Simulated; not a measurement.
## Run report: ZrO, geometry relaxation (part 1 of 3)

System: ZrO (2 atoms in the cell).
Method: DFT PBEsol, scalar-relativistic, plane waves, PAW, spin-polarised.

The structure derives from an entry of the Crystallography Open Database. It belongs to a series of runs on one base structure; here: zigzag chain of atoms. Figures and captions count atoms from 1; the log counts them from 0 in places.

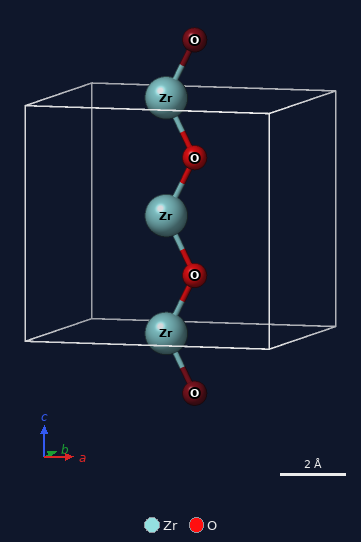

**Figure 1.** The structure as given in the input (ball-and-stick view of the 2 repeat of the cell, with the vacuum cut short, seen slightly off an axis; neighbours outside the cell are drawn fainter). Near neighbours in the crystal (not all of them lie inside the picture): Zr has 2 O at 2.05 Å; O has 2 Zr at 2.05 Å.

**Results in brief**

| quantity | value |
| --- | --- |
| outcome | converged |
| electrons treated | 18 |
| free energy | −4688.1847 eV |
| Fermi energy | −1.819 eV |
| gap on the k-point mesh | 0.07 eV |
| net moment of the cell | 2.00 μB |
| integrated absolute moment | 2.13 μB |
| final volume | 326.04 Å³ |
| largest force (length of the vector) at the end | 0.002 eV/Å |
| hardware | 2 threads of Arm Neoverse V1, 24 GiB of memory available, shared host |
| wall time | 43 s (CPU time 84 s) |
| peak memory | 0.55 GiB |

**Notes**

The program warns: starting moments were lost or changed; the exchange-correlation potential is rough where the density is thin.

**The input**
```yaml
crystal:
  lattice:
    - [9.9, 0.0, 0.0]
    - [0.0, 9.3, 0.0]
    - [0.0, 0.0, 3.6749601129]
  atoms:
    - { symbol: Zr, position: [0.4535989885, 0.5, 0.0], spin: 1.5 }
    - { symbol: O, position: [0.5464010115, 0.5, 0.5], spin: 0.5 }
basis:
  ecutwfc: 420
kpoints:
  mp_grid: { grid: [1, 1, 18] }
hamiltonian:
  xc: pbesol
scf:
  occupations: { method: gaussian, width: 0.05 }
output:
  forces: true
  stress: true
  eigenvalues: true
  populations: true
  write_density: true
  write_potential: true
  elf: true
  volumetric_format: npy
magnetization:
  spin_polarized: true
relax:
  adjacent_minimum: "off"
  f_tol: 0.01
  max_steps: 45
  cell: { fix: [a, b, alpha, beta, gamma], stress_tol: 0.03 }
```

Launched with:
```bash
dft run input.yaml --threads 2 --pin off --max-ram 5120MiB --backend cpu --events-out ev --progress --plain --runs-dir out
```

**Log**
```
Engine: dft, aarch64-unknown-linux-gnu
Pseudopotentials: kind: paw
Pseudopotential: Zr, paw, valence charge 12, recommended cutoff 420 eV (normal), Zr.paw
Pseudopotential: O, paw, valence charge 6, recommended cutoff 420 eV (normal), O.paw
Functional definition: PBEsol
  exchange = pbesol_x
  correlation = pbesol_c
Crystal: 2 atoms, lattice volume = 338.354 Å³
Basis set: ecut = 420 eV, 6639 PW (Γ), exchange–correlation on 144×128×50 points (8 copies of the dense FFT grid, shifted against one another)
Bands: 14, of which v1, the nominal top of the filled ones, is band 9 counted from 1 (8 counted from 0)
Symmetry: 4 space group operations
Space group: Pmm2 (ITA 25), of the structure as read, at distance tolerance 7.0e-5 Å
Magnetic group: BNS 25.57 (UNI 155), of the structure as read, at distance tolerance 7.0e-5 Å
k-points: 10 of 18
Non-local potential: Zr, projectors of the file, l = 0: 3, l = 1: 2, l = 2: 2, l = 3: 2
Non-local potential: O, projectors of the file, l = 0: 2, l = 1: 2, l = 2: 1
PAW form: soft (Blöchl's): semilocal exchange-correlation on the pseudo side does not see the compensation charge
PAW frozen core: Zr, regenerated for the run's functional, and the local potential with it (the file was generated under x = pbe(κ = 0.804, μ = 0.2195149727645171), c = pbe(β = 0.06672455060314922))
PAW frozen core: O, regenerated for the run's functional, and the local potential with it (the file was generated under x = pbe(κ = 0.804, μ = 0.2195149727645171), c = pbe(β = 0.06672455060314922))
PAW one-centre angular grid: Zr, 590 points (default); XC on 64 Gauss nodes
PAW one-centre angular grid: O, 110 points (default); XC on 64 Gauss nodes
Initial density: superposition of atomic densities (neutral atoms: chi_scale 0, normalization atom)
Starting moments: Σ|m| = 2 μB on 2 of 2 sites
Initial wavefunctions: pseudopotential atomic-orbital guess
Functional: x = pbesol(κ = 0.804, μ = 0.12345679012345678), c = pbesol(β = 0.046)
SCF iter   1: F=—  HF=-4685.088413 eV  |F-HF|=—  |Δ(HF+E_count)|=         —  Δρ=2.25e-2 (↑9.20e-3 ↓2.25e-2)  dr2=4.39e0  dr2_m=2.58e-1  M=1.470 μB ∫|m|=1.476 μB  β_m=0.30  ethr=3.10e-3  ⟨swp⟩=5.2  Hψ=1487  notcnv=0
Mixer restart at iter 1: flushing history
preconditioner: auto → LDOS  [metal: Δε(μ)=0.025 eV  Ē_g=5.484 eV  σ=0.050 eV  W_gap=0.27  n_scr=20 (ndim 8)  ℏωp=5.7 eV  f_vac=0.690  D(μ)=4.47/eV (n_scr^D=20)]
spin=Collinear: LDOS preconditioning applied to the charge; magnetization (m = ρ↑ − ρ↓) channel mixes plain (no charge-response kernel on spin).
SCF iter   2: F=—  HF=-4686.642772 eV  |F-HF|=—  |Δ(HF+E_count)|=    1.55e0  Δρ=1.35e-2 (↑6.51e-3 ↓1.35e-2)  dr2=1.64e0  dr2_m=1.56e-1  M=1.471 μB ∫|m|=1.486 μB  β_m=0.51  ethr=3.10e-3  ⟨swp⟩=2.6  Hψ=643  notcnv=0  defer=10
preconditioner: auto → Resta (q_TF=auto, 1.673 Å⁻¹)  ε∞=2.1  [insulator: Δε(μ)=0.056 eV  Ē_g=5.366 eV  σ=0.050 eV  W_gap=0.55  n_scr=20 (ndim 8)  ℏωp=5.7 eV  f_vac=0.693  D(μ)=4.11/eV (n_scr^D=16)  ε∞_Penn≈2.1  vacuum switching on, ρ_ref=2.1e-3 e/Å³]
spin=Collinear: Resta preconditioning applied to the charge; magnetization (m = ρ↑ − ρ↓) channel mixes plain (no charge-response kernel on spin).
SCF iter   3: F=—  HF=-4687.776619 eV  |F-HF|=—  |Δ(HF+E_count)|=    1.13e0  Δρ=4.46e-3 (↑4.46e-3 ↓3.39e-3)  dr2=9.72e-2  dr2_m=2.09e-2  M=1.585 μB ∫|m|=1.658 μB  β_m=0.69  ethr=3.10e-3  ⟨swp⟩=3.1  Hψ=580  notcnv=0  defer=10
SCF iter   4: F=—  HF=-4687.842843 eV  |F-HF|=—  |Δ(HF+E_count)|=         —  Δρ=3.03e-3 (↑3.03e-3 ↓1.73e-3)  dr2=3.41e-2  dr2_m=1.34e-2  M=1.970 μB ∫|m|=2.088 μB  β_m=0.69  ethr=5.40e-4  ⟨swp⟩=3.4  Hψ=650  notcnv=0  defer=10
SCF iter   5: F=—  HF=-4687.882695 eV  |F-HF|=—  |Δ(HF+E_count)|=   3.99e-2  Δρ=1.17e-3 (↑1.17e-3 ↓6.08e-4)  dr2=4.41e-3  dr2_m=1.80e-3  M=2.000 μB ∫|m|=2.139 μB  β_m=0.78  ethr=1.90e-4  ⟨swp⟩=3.5  Hψ=582  notcnv=0  defer=10
SCF iter   6: F=—  HF=-4687.889572 eV  |F-HF|=—  |Δ(HF+E_count)|=   6.88e-3  Δρ=4.63e-4 (↑4.63e-4 ↓2.27e-4)  dr2=9.19e-4  dr2_m=2.43e-4  M=2.000 μB ∫|m|=2.149 μB  β_m=0.85  ethr=2.45e-5  ⟨swp⟩=2.7  Hψ=573  notcnv=0  defer=10
SCF iter   7: F=—  HF=-4687.889963 eV  |F-HF|=—  |Δ(HF+E_count)|=   3.91e-4  Δρ=7.98e-5 (↑7.64e-5 ↓7.98e-5)  dr2=5.21e-5  dr2_m=7.46e-6  M=2.000 μB ∫|m|=2.155 μB  β_m=0.92  ethr=5.11e-6  ⟨swp⟩=2.5  Hψ=498  notcnv=0  defer=10
SCF iter   8: F=—  HF=-4687.890486 eV  |F-HF|=—  |Δ(HF+E_count)|=   5.23e-4  Δρ=3.40e-5 (↑3.40e-5 ↓2.67e-5)  dr2=1.17e-5  dr2_m=4.32e-7  M=2.000 μB ∫|m|=2.155 μB  β_m=0.94  ethr=2.90e-7  ⟨swp⟩=2.1  Hψ=483  notcnv=0  defer=10
SCF iter   9: F=—  HF=-4687.890506 eV  |F-HF|=—  |Δ(HF+E_count)|=   1.99e-5  Δρ=1.13e-5 (↑1.13e-5 ↓5.76e-6)  dr2=7.60e-7  dr2_m=8.10e-8  M=2.000 μB ∫|m|=2.155 μB  β_m=0.91  ethr=6.48e-8  ⟨swp⟩=2.2  Hψ=408  notcnv=0  defer=10
SCF iter  10: F=—  HF=-4687.890507 eV  |F-HF|=—  |Δ(HF+E_count)|=   1.27e-6  Δρ=3.16e-6 (↑3.16e-6 ↓1.16e-6)  dr2=6.00e-8  dr2_m=6.18e-9  M=2.000 μB ∫|m|=2.155 μB  β_m=0.96  ethr=4.22e-9  ⟨swp⟩=2.1  Hψ=403  notcnv=0  defer=10
SCF iter  11: F=-4687.890508 eV  HF=-4687.890508 eV  |F-HF|=1.34e-8  |Δ(HF+E_count)|=   3.54e-7  Δρ=1.30e-6 (↑1.30e-6 ↓6.04e-7)  dr2=1.44e-8  dr2_m=8.25e-10  M=2.000 μB ∫|m|=2.155 μB  ethr=3.33e-10  ⟨swp⟩=9.6  Hψ=1974  notcnv=0
SCF 1 converged in 11 iterations: F = -4687.890508 eV  dr2 = 1.44e-8
  greatest PAW one-centre occupation: 0.998 electrons in one spin orbital (limit 2), on the Zr atom at site 0 (counted from 0), in its partial waves of l = 0
relax step   1: F+E_penalty+E_count = -4687.89050759 eV  Δ(F+E_penalty+E_count) = +0.000e0 eV  max|allowed force component| = 2.154e0 eV/Å  Δτ_max = 0.0000 Å  P = -1.501 GPa  Ω = 338.354 Å³  fix = [a, b, alpha, beta, gamma]  reactions: a -0.948, b -0.017 GPa  (11 SCF iters, dr2 threshold 1.00e-7 eV, accepted)
Crystal: 2 atoms, lattice volume = 329.330 Å³
Basis set: ecut = 420 eV, 6441 PW (Γ), exchange–correlation on 144×128×50 points (8 copies of the dense FFT grid, shifted against one another)
Initial density: handed on by an earlier stage of this run
Starting moments: Σ|m| = 2 μB on 2 of 2 sites; this step starts from the density that it was given
Initial wavefunctions: those handed on with the density
iter 1 solved again at ethr=6.78e-4 eV; its pass at ethr=3.10e-3 eV (dr2=1.22e-1 eV) is discarded
SCF iter   1: F=—  HF=-4688.091337 eV  |F-HF|=—  |Δ(HF+E_count)|=         —  Δρ=4.37e-3 (↑4.37e-3 ↓4.37e-3)  dr2=1.23e-1  dr2_m=2.62e-2  M=2.000 μB ∫|m|=2.136 μB  β_m=0.30  ethr=6.78e-4  ⟨swp⟩=1.0  Hψ=1929  notcnv=0
preconditioner: auto → Resta (q_TF=auto, 1.681 Å⁻¹)  ε∞=1.9  [insulator: Δε(μ)=0.067 eV  Ē_g=6.127 eV  σ=0.050 eV  W_gap=0.66  n_scr=20 (ndim 8)  ℏωp=5.8 eV  f_vac=0.723  D(μ)=1.45/eV (n_scr^D=4)  ε∞_Penn≈1.9  vacuum switching on, ρ_ref=2.7e-3 e/Å³]
spin=Collinear: Resta preconditioning applied to the charge; magnetization (m = ρ↑ − ρ↓) channel mixes plain (no charge-response kernel on spin).
SCF iter   2: F=—  HF=-4688.129247 eV  |F-HF|=—  |Δ(HF+E_count)|=   3.79e-2  Δρ=3.00e-3 (↑3.00e-3 ↓2.80e-3)  dr2=3.80e-2  dr2_m=1.44e-2  M=2.000 μB ∫|m|=2.135 μB  β_m=0.51  ethr=6.78e-4  ⟨swp⟩=2.8  Hψ=455  notcnv=0
SCF iter   3: F=—  HF=-4688.177896 eV  |F-HF|=—  |Δ(HF+E_count)|=   4.86e-2  Δρ=9.21e-4 (↑9.21e-4 ↓5.51e-4)  dr2=1.20e-3  dr2_m=1.29e-3  M=2.000 μB ∫|m|=2.133 μB  β_m=0.65  ethr=2.11e-4  ⟨swp⟩=3.0  Hψ=570  notcnv=0
SCF iter   4: F=—  HF=-4688.182902 eV  |F-HF|=—  |Δ(HF+E_count)|=   5.01e-3  Δρ=2.93e-4 (↑2.93e-4 ↓2.39e-4)  dr2=4.93e-4  dr2_m=3.76e-5  M=2.000 μB ∫|m|=2.134 μB  β_m=0.60  ethr=6.69e-6  ⟨swp⟩=2.5  Hψ=648  notcnv=0  defer=3
SCF iter   5: F=—  HF=-4688.182997 eV  |F-HF|=—  |Δ(HF+E_count)|=   9.51e-5  Δρ=6.23e-5 (↑6.23e-5 ↓4.24e-5)  dr2=2.40e-5  dr2_m=3.39e-6  M=2.000 μB ∫|m|=2.133 μB  β_m=0.67  ethr=2.74e-6  ⟨swp⟩=2.0  Hψ=427  notcnv=0  defer=3
SCF iter   6: F=—  HF=-4688.183038 eV  |F-HF|=—  |Δ(HF+E_count)|=   4.05e-5  Δρ=2.36e-5 (↑2.36e-5 ↓1.35e-5)  dr2=4.51e-6  dr2_m=3.59e-7  M=2.000 μB ∫|m|=2.133 μB  β_m=0.72  ethr=1.34e-7  ⟨swp⟩=2.1  Hψ=440  notcnv=0  defer=3
SCF iter   7: F=—  HF=-4688.183042 eV  |F-HF|=—  |Δ(HF+E_count)|=   4.14e-6  Δρ=5.60e-6 (↑5.60e-6 ↓2.98e-6)  dr2=2.41e-7  dr2_m=2.04e-8  M=2.000 μB ∫|m|=2.133 μB  β_m=0.82  ethr=2.51e-8  ⟨swp⟩=2.2  Hψ=376  notcnv=0  defer=3
iter 8 did not close the SCF: its close was put off until two iterations running show no level that it waits for move by more than its bar (scf_convergence_deferred on its scf_iter line)
SCF iter   8: F=-4688.183043 eV  HF=-4688.183043 eV  |F-HF|=5.98e-8  |Δ(HF+E_count)|=   6.92e-7  Δρ=1.03e-6 (↑1.03e-6 ↓7.56e-7)  dr2=7.70e-9  dr2_m=5.52e-10  M=2.000 μB ∫|m|=2.133 μB  β_m=0.89  ethr=1.11e-9  ⟨swp⟩=9.1  Hψ=1982  notcnv=0
iter 9 did not close the SCF: its close was put off until two iterations running show no level that it waits for move by more than its bar (scf_convergence_deferred on its scf_iter line)
SCF iter   9: F=-4688.183043 eV  HF=-4688.183043 eV  |F-HF|=6.22e-10  |Δ(HF+E_count)|=   6.25e-8  Δρ=2.87e-7 (↑2.87e-7 ↓2.80e-7)  dr2=1.04e-9  dr2_m=1.84e-11  M=2.000 μB ∫|m|=2.133 μB  β_m=0.94  ethr=4.28e-11  ⟨swp⟩=6.3  Hψ=1608  notcnv=0
SCF iter  10: F=-4688.183043 eV  HF=-4688.183043 eV  |F-HF|=7.28e-11  |Δ(HF+E_count)|=   1.20e-9  Δρ=5.77e-8 (↑5.77e-8 ↓3.86e-8)  dr2=3.84e-11  dr2_m=1.79e-12  M=2.000 μB ∫|m|=2.133 μB  ethr=5.78e-12  ⟨swp⟩=4.7  Hψ=1325  notcnv=0
the starting moments were not kept: 1 of 2 ended reversed and 1 kept their direction, counting a site from 0.1 of the cell's largest site moment. The largest reversed, site 1 (counted from 0, in the order of the report's site_moments_mub), started with +0.5 μB and closes at -6.2e-2 μB in its sphere.
SCF 2 converged in 10 iterations: F = -4688.183043 eV  dr2 = 3.84e-11
relax step   2: F+E_penalty+E_count = -4688.18304260 eV  Δ(F+E_penalty+E_count) = -2.925e-1 eV  max|allowed force component| = 1.919e-1 eV/Å  Δτ_max = 0.0866 Å  P = +0.063 GPa  Ω = 329.330 Å³  energy of the carried Pulay correction = +2.260e-3 eV  fix = [a, b, alpha, beta, gamma]  reactions: a +0.066, b -0.013 GPa  (10 SCF iters, dr2 threshold 2.00e-7 eV, accepted)
Crystal: 2 atoms, lattice volume = 329.020 Å³
Basis set: ecut = 420 eV, 6425 PW (Γ), exchange–correlation on 144×128×50 points (8 copies of the dense FFT grid, shifted against one another)
iter 1 solved again at ethr=4.94e-6 eV; its pass at ethr=3.10e-3 eV (dr2=8.89e-4 eV) is discarded
```
